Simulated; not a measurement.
**Ge2Sb2Te5: 6 runs along one coordinate**

System: Ge2Sb2Te5 (P-3m1, 9 atoms in the cell).
Method: DFT PBE, scalar-relativistic, plane waves, PAW, PAW set soft_1, no spin polarisation.

The 6 runs differ only in the geometry, by a strain of the cell at fixed fractional positions. Against run 3, the strain is εzz = η. The structure derives from a Materials Project entry.

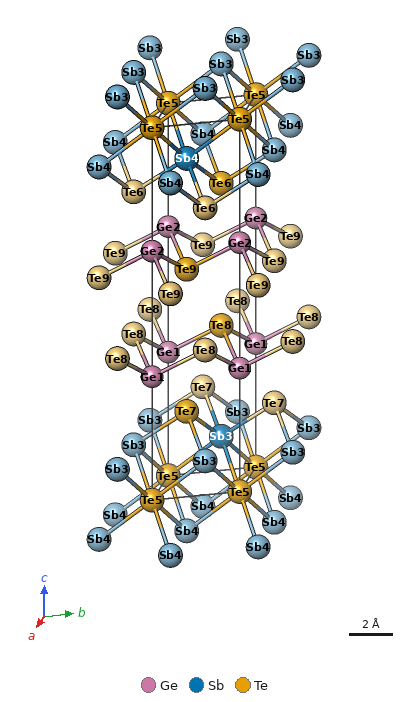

Figure 1. The structure of run 3 (ball-and-stick view of the cell of the calculation, seen slightly off an axis; neighbours outside the cell are drawn fainter; atoms are numbered from 1 in the order of the input). An atom can appear more than once, as a periodic image.

## Input of run 3
```yaml
crystal:
  lattice:
    - [4.3635, 0.0, 0.0]
    - [-2.18175, 3.7789018494, 0.0]
    - [0.0, 0.0, 18.0865499662]
  atoms:
    - { symbol: Ge, position: [0.0, 0.0, 0.331471356] }
    - { symbol: Ge, position: [0.0, 0.0, 0.668528644] }
    - { symbol: Sb, position: [0.3333333333, 0.6666666667, 0.1121550832] }
    - { symbol: Sb, position: [0.6666666667, 0.3333333333, 0.8878449168] }
    - { symbol: Te, position: [0.0, 0.0, 0.0] }
    - { symbol: Te, position: [0.3333333333, 0.6666666667, 0.7913602895] }
    - { symbol: Te, position: [0.6666666667, 0.3333333333, 0.2086397105] }
    - { symbol: Te, position: [0.3333333333, 0.6666666667, 0.4097504733] }
    - { symbol: Te, position: [0.6666666667, 0.3333333333, 0.5902495267] }
basis:
  ecutwfc: 420
kpoints:
  mp_grid: { grid: [9, 9, 2] }
hamiltonian:
  xc: pbe
  pseudopotentials: { kind: paw, paw: { folder: soft_1 } }
scf:
  occupations: { method: gaussian, width: 0.03 }
output:
  forces: true
  stress: true
  eigenvalues: true
```

Command:
```bash
dft run input.yaml --threads 2 --pin off --max-ram 4096MiB --backend cpu --events-out ev --progress --plain --runs-dir out
```

Run 5 differs from it as follows:
```diff
-    - [0.0, 0.0, 18.0865499662]
+    - [0.0, 0.0, 18.6894]
```

## Results, with one run withheld

| run | strain parameter η (%) | free energy per atom, from the lowest run given (meV) | pressure (GPa) | gap on the mesh (eV) |
| --- | --- | --- | --- | --- |
| 1 | −5.0001 | 3.71 | 0.10 | 0.13 |
| 2 | −3.3331 | 0.00 | −0.65 | 0.17 |
| 3 | 0.0000 | 2.93 | −1.94 | 0.21 |
| 4 | 1.6667 | 9.20 | −2.51 | 0.19 |
| 5 | 3.3331 | ? | ? | ? |
| 6 | 5.0001 | 30.51 | −3.49 | 0.17 |

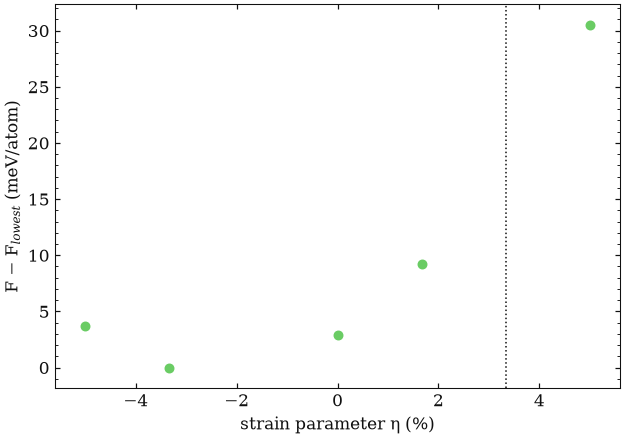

Figure 2. Free energy per atom of the runs given; the dotted line marks run 5.

What should run 5 give?

A cubic polynomial in the coordinate, fitted to the 5 runs given, misses them by under 0.01 meV per atom. With x = η + 0.3333, it reads F = 2.0431 + 2.4581 x + 0.57365 x² − 0.0063329 x³ (meV per atom). At run 5 it gives 18.45 meV per atom, and the run itself gives 18.44. The fit has its minimum at η = −2.4048 %. The gap on the mesh lies between 0.13 eV (run 1) and 0.21 eV (run 3); run 5 has 0.18 eV. These are gaps of this functional on this mesh, which can miss the band edges; they aren't the measured gap.

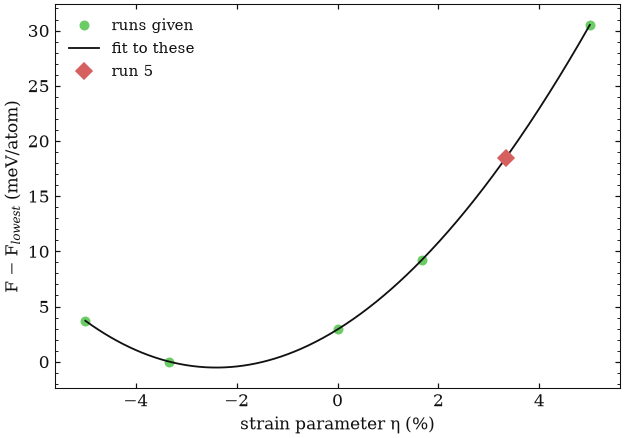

Figure 3. The fit and the withheld run.

## Output, shortened to warnings, some set-up lines, iterations and results (run 5)
```
Basis set: ecut = 420 eV, 6081 PW (Γ), exchange–correlation on 60×60×250 points (8 copies of the dense FFT grid, shifted against one another)
Symmetry: 12 space group operations
k-points: 24 of 162
Initial density: superposition of atomic densities (chi_scale 0.1, normalization cell, long waves kept (reshape's long-wave potential 0.07 eV rms))
[...]
SCF iter   1: F=—  HF=-56460.343565 eV  |F-HF|=—  |Δ(HF+E_count)|=         —  Δρ=1.56e-2  dr2=4.84e0  ethr=3.10e-3  ⟨swp⟩=6.6  Hψ=7656  notcnv=0  defer=11
SCF iter   2: F=—  HF=-56460.341019 eV  |F-HF|=—  |Δ(HF+E_count)|=   2.55e-3  Δρ=1.19e-2  dr2=7.91e0  ethr=3.10e-3  ⟨swp⟩=3.0  Hψ=2574  notcnv=0  defer=194
SCF iter   3: F=—  HF=-56459.982855 eV  |F-HF|=—  |Δ(HF+E_count)|=   3.58e-1  Δρ=5.28e-3  dr2=8.39e-2  ethr=3.10e-3  ⟨swp⟩=2.5  Hψ=2464  notcnv=0  defer=201
SCF iter   4: F=—  HF=-56460.004007 eV  |F-HF|=—  |Δ(HF+E_count)|=   2.12e-2  Δρ=2.20e-3  dr2=1.36e-1  ethr=6.08e-5  ⟨swp⟩=3.0  Hψ=3254  notcnv=0  defer=131
SCF iter   5: F=—  HF=-56459.992824 eV  |F-HF|=—  |Δ(HF+E_count)|=   1.12e-2  Δρ=9.53e-4  dr2=3.68e-2  ethr=6.08e-5  ⟨swp⟩=3.0  Hψ=2407  notcnv=0  defer=131
SCF iter   6: F=—  HF=-56459.989876 eV  |F-HF|=—  |Δ(HF+E_count)|=   2.95e-3  Δρ=3.41e-4  dr2=7.80e-4  ethr=2.67e-5  ⟨swp⟩=2.2  Hψ=2200  notcnv=0  defer=131
SCF iter   7: F=—  HF=-56459.989883 eV  |F-HF|=—  |Δ(HF+E_count)|=   7.43e-6  Δρ=9.29e-5  dr2=1.88e-4  ethr=5.65e-7  ⟨swp⟩=2.0  Hψ=2235  notcnv=0  defer=131
SCF iter   8: F=—  HF=-56459.989895 eV  |F-HF|=—  |Δ(HF+E_count)|=   1.22e-5  Δρ=2.58e-5  dr2=2.49e-6  ethr=1.37e-7  ⟨swp⟩=1.8  Hψ=1904  notcnv=0  defer=131
SCF iter   9: F=—  HF=-56459.989889 eV  |F-HF|=—  |Δ(HF+E_count)|=   6.67e-6  Δρ=7.92e-6  dr2=2.46e-7  ethr=1.81e-9  ⟨swp⟩=2.0  Hψ=2915  notcnv=0  defer=131
SCF iter  10: F=-56459.989889 eV  HF=-56459.989889 eV  |F-HF|=2.14e-9  |Δ(HF+E_count)|=   1.17e-7  Δρ=2.27e-6  dr2=1.88e-8  ethr=7.25e-11  ⟨swp⟩=12.4  Hψ=9092  notcnv=0
SCF 1 converged in 10 iterations: F = -56459.989889 eV  dr2 = 1.88e-8
SCF converged after 10 iterations
Free energy (F): -56459.989889 eV
Harris-Foulkes:  -56459.989889 eV  (|F-HF|=2.14e-9)
Internal energy: -56459.989889 eV  (E = F + TS)
E sigma→0 (E₀):  -56459.989889 eV
Entropy (-TS):   -0.000000 eV (-0.000 meV/atom)
Fermi energy:    7.670205 eV
--- Per-component energies (eV) ---
  E_band       = -2141.701861
  E_kinetic    = 1352.668052
  E_local      = -17028.067666  (includes V_loc(G=0)·N_el)
  E_nonlocal   = 1526.842008
  E_hartree    = 8029.410650
  E_xc         = -948.522533
  E_vxc        = -813.525677  (∫ρ·V_xc dr)
  E_paw        = -36448.019777  (= ΣΔE_a)
  E_vpaw       = -3238.440480  (= ΣTr[D̂ρ^β])
  E_aug_tail   = 0.000744  (compensation charges beyond the density's cutoff)
  E_ewald      = -12944.301366
  E_smearing   = -0.000000  (= −TS)
  E_closure    = 0.000000  (closes the sum)
  Σ components = -56459.989889   (vs F -56459.989889, Δ=0.00e0)
--- Forces (eV/Å), atoms counted from 1 ---
  atom   1  Ge     0.00000000     0.00000000     0.32597562
  atom   2  Ge    -0.00000000    -0.00000000    -0.32597562
  atom   3  Sb     0.00000000     0.00000000     0.17198914
  atom   4  Sb    -0.00000000    -0.00000000    -0.17198914
  atom   5  Te    -0.00000000     0.00000000     0.00000000
  atom   6  Te     0.00000000     0.00000000     0.45444592
  atom   7  Te    -0.00000000    -0.00000000    -0.45444592
  atom   8  Te    -0.00000000    -0.00000000    -0.42322965
  atom   9  Te     0.00000000     0.00000000     0.42322965
  max |Σ_I F_I| component: 1.67e-16 eV/Å
--- Stress (GPa, compression-positive) ---
       -2.982785      -0.000000      -0.000000
        0.000000      -2.982785      -0.000000
       -0.000000      -0.000000      -3.098683
  P = ⅓ Tr σ = -3.0214 GPa (-30.214 kbar)
```

Run times: 6 timed runs behind this (PBE single point; inputs of 9 atoms) took 29 to 31 s of wall time each (median 31 s), on 2 threads of Arm Neoverse N1. The hosts were shared with other jobs. The program was a development build.
